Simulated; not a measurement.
System NaInSe2 (space group R-3m, No. 166); source of the atomic positions: coordinates from a relaxation at fixed volume with the program, DFT r2SCAN, scalar-relativistic, plane waves, PAW.

Space group R-3m:H (No. 166). a = 3.964 Å, b = 3.964 Å, c = 20.590 Å, α = 90.00°, β = 90.00°, γ = 120.00°
```tsv
atom	site	symmetry	x	y	z
Na	3b	-3m	0.3333	0.6667	0.1667
In	3a	-3m	0.0000	0.0000	0.0000
Se	6c	3m	0.0000	0.0000	0.2584
```

Describe how the polyhedra about In are linked (bonds: In–Se below 3.1 Å).

In: InSe6 octahedron, sharing edges with six neighbours.

They form layers of edge-sharing octahedra parallel to (001). Their corner atoms also have Na as close neighbours (those links are not drawn).

Centre to centre across a shared edge: 3.96 Å.

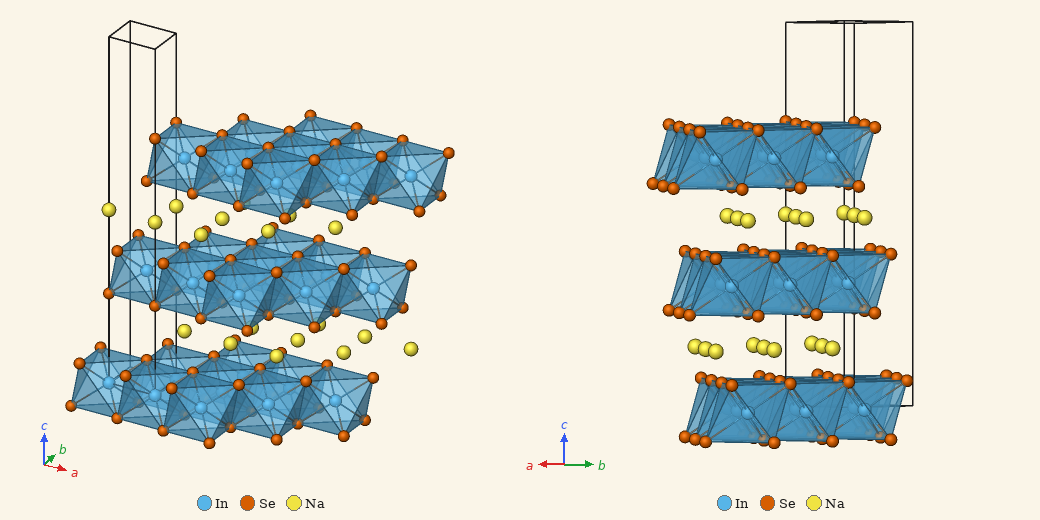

Polyhedra are drawn about In (bonds: In–Se below 3.1 Å); other atoms are plain spheres. Two views of the same piece.

Cost: the r2SCAN fixed-volume relaxation behind this (4 atoms in its input) needed 69 s on one thread (processor not recorded). Launch command: `dft run input.yaml --threads 1 --pin off --max-ram 2560MiB --backend cpu --events-out ev --progress --plain --runs-dir out`. The program was a development build.
